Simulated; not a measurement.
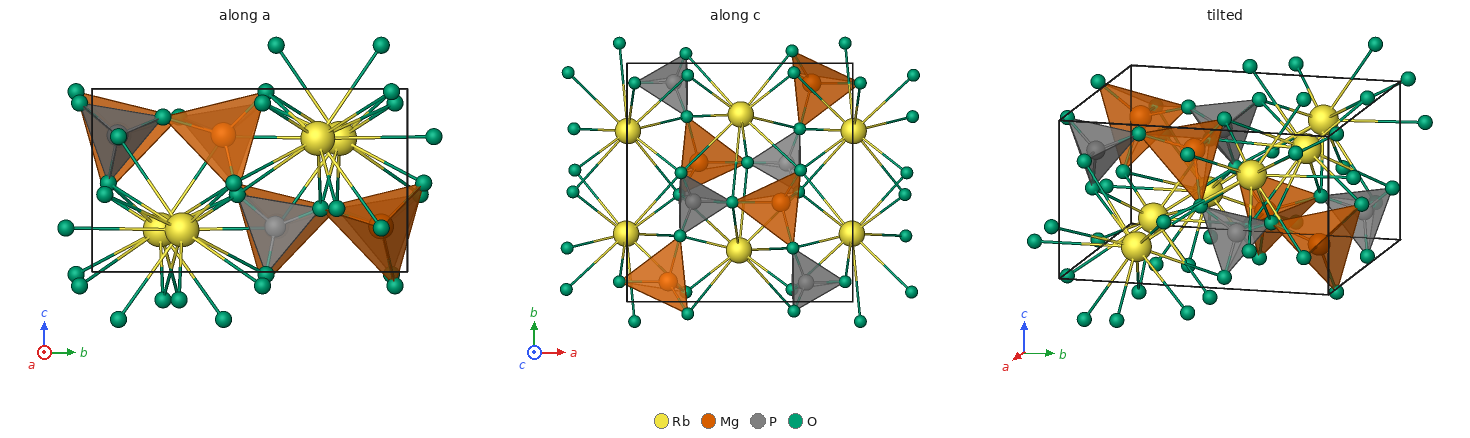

Shown here is a polyhedral view of the crystal, taken along the a axis, along the c axis and slightly off an axis. The frame is the conventional unit cell; atoms at its boundary are shown with their periodic copies. Some neighbours outside the box are added.

Edges and angles: a = 8.80 Å, b = 9.29 Å, c = 5.39 Å, α = 90.00°, β = 90.00°, γ = 90.00°.

The bonds drawn are Mg–O up to 2.42 Å, O–P up to 2.01 Å, O–Rb up to 3.69 Å (cut-off distances).

The composition is RbMgPO4.

> What is Mg bonded to?

Four O in a tetrahedral arrangement at about 1.9 Å.

> Which atoms are bonded to P?

Four O in a tetrahedral arrangement at about 1.5 Å.

> What kind of network do the bonds form?

The bonds build a three-dimensional framework.

> Identify the polyhedra and their connectivity.

The polyhedra are MgO4 tetrahedra and PO4 tetrahedra; they share corners.

The initial geometry was a structure listed in the Materials Project. Earlier steps of the study may have refined or changed the cell and positions. It went into a calculation with the program.

The run behind this (28 atoms in its input) took 2.2 min of wall time on one thread of AMD EPYC 9R14 (Zen 4). Command: `dft run input.yaml --threads 1 --pin off --max-ram 2560MiB --backend cpu --events-out ev --progress --plain --runs-dir out`. The host was shared, so the time is rough. The program was a development build.
